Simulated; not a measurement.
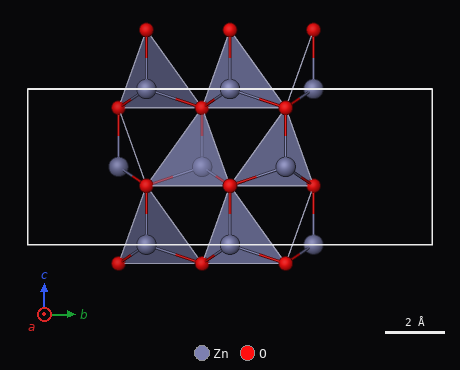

Starting structure of a wire of composition ZnO. Style: polyhedral. Shown: the cell of the calculation, with the vacuum cut short (origin shifted), along the a axis.

Case: wire along [0 0 1], 26 atoms a period.

Level of theory: DFT PBE, scalar-relativistic, plane waves, PAW.

Input file:
```yaml
crystal:
  lattice:
    - [15.6, 0.0, 0.0]
    - [0.0, 15.9, 0.0]
    - [0.0, 0.0, 5.2933196379]
  atoms:
    - { symbol: Zn, position: [0.3948879365, 0.3511463744, 0.4999697863], spin: 0.3 }
    - { symbol: Zn, position: [0.2897758731, 0.5297707251, 0.4999697863], spin: 0.3 }
    - { symbol: Zn, position: [0.6051120635, 0.3511463744, 0.4999697863], spin: 0.3 }
    - { symbol: Zn, position: [0.5, 0.5297707251, 0.4999697863], spin: 0.3 }
    - { symbol: Zn, position: [0.3948879365, 0.7083950758, 0.4999697863], spin: 0.3 }
    - { symbol: Zn, position: [0.7102241269, 0.5297707251, 0.4999697863], spin: 0.3 }
    - { symbol: Zn, position: [0.6051120635, 0.7083950758, 0.4999697863], spin: 0.3 }
    - { symbol: Zn, position: [0.5, 0.2916049242, 0.9999697863], spin: 0.3 }
    - { symbol: Zn, position: [0.3948879365, 0.4702292749, 0.9999697863], spin: 0.3 }
    - { symbol: Zn, position: [0.2897758731, 0.6488536256, 0.9999697863], spin: 0.3 }
    - { symbol: Zn, position: [0.6051120635, 0.4702292749, 0.9999697863], spin: 0.3 }
    - { symbol: Zn, position: [0.5, 0.6488536256, 0.9999697863], spin: 0.3 }
    - { symbol: Zn, position: [0.7102241269, 0.6488536256, 0.9999697863], spin: 0.3 }
    - { symbol: O, position: [0.5, 0.2916049242, 0.3790402137], spin: 0.3 }
    - { symbol: O, position: [0.3948879365, 0.4702292749, 0.3790402137], spin: 0.3 }
    - { symbol: O, position: [0.2897758731, 0.6488536256, 0.3790402137], spin: 0.3 }
    - { symbol: O, position: [0.6051120635, 0.4702292749, 0.3790402137], spin: 0.3 }
    - { symbol: O, position: [0.5, 0.6488536256, 0.3790402137], spin: 0.3 }
    - { symbol: O, position: [0.7102241269, 0.6488536256, 0.3790402137], spin: 0.3 }
    - { symbol: O, position: [0.3948879365, 0.3511463744, 0.8790402137], spin: 0.3 }
    - { symbol: O, position: [0.2897758731, 0.5297707251, 0.8790402137], spin: 0.3 }
    - { symbol: O, position: [0.6051120635, 0.3511463744, 0.8790402137], spin: 0.3 }
    - { symbol: O, position: [0.5, 0.5297707251, 0.8790402137], spin: 0.3 }
    - { symbol: O, position: [0.3948879365, 0.7083950758, 0.8790402137], spin: 0.3 }
    - { symbol: O, position: [0.7102241269, 0.5297707251, 0.8790402137], spin: 0.3 }
    - { symbol: O, position: [0.6051120635, 0.7083950758, 0.8790402137], spin: 0.3 }
basis:
  ecutwfc: 420
kpoints:
  mp_grid: { grid: [1, 1, 6] }
hamiltonian:
  xc: pbe
scf:
  occupations: { method: gaussian, width: 0.05 }
  lower_state_search: "off"
output:
  forces: true
  stress: true
  eigenvalues: true
  populations: true
  write_density: true
  write_potential: true
  elf: true
  volumetric_format: npy
magnetization:
  spin_polarized: true
relax:
  adjacent_minimum: "off"
  f_tol: 0.02
  max_steps: 45
  cell: { fix: [a, b, alpha, beta, gamma], stress_tol: 0.03 }
```

Launched with:
```bash
dft run input.yaml --threads 4 --pin off --max-ram 11264MiB --backend cpu --events-out ev --progress --plain --runs-dir out
```

**Predict the outcome.**

The largest moves relative to the centre of the atoms, 0.38 Å, are those of Zn8, Zn10 and Zn13. By element the largest moves are Zn 0.38 Å, O 0.10 Å. Along the periodic axis the drawn cell goes c 5.293 → 5.404 Å (+2.1 %). Some distances before and after: Zn1–O20 2.007 → 1.875 Å, Zn10–O16 2.007 → 1.890 Å, Zn11–O23 1.999 → 2.098 Å, Zn10–O21 1.999 → 1.920 Å. Among the angles between lasting bonds that change: Zn6–O19–Zn7 110.3° → 93.0°, O19–Zn6–O25 108.7° → 121.2°, Zn3–O17–Zn4 110.3° → 99.0°. After 5 accepted moves (8 points after the start) the energy has fallen by 2.741 eV per cell of the calculation. Largest force component: 1.6 eV/Å at the start, 0.0033 eV/Å at the end. The line search rejected the trial step at point 3 of the run, counted from 0. At 2 points the geometry stayed and the basis and grid were re-selected for the new cell (energy shift of 29.6 meV per cell of the calculation at most each time). The program noted that the starting moments weren't kept.

After the run, drawn alike:

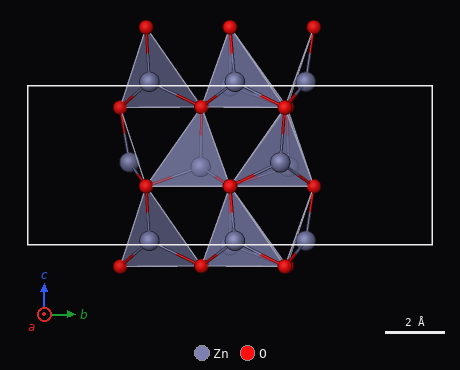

The PBE cell relaxation behind this (26 atoms in its input) needed 5.7 min on 4 threads of Intel Xeon 6975P-C (Granite Rapids), with a peak memory of 4.2 GiB. The host was shared with other jobs. The program was a development build.
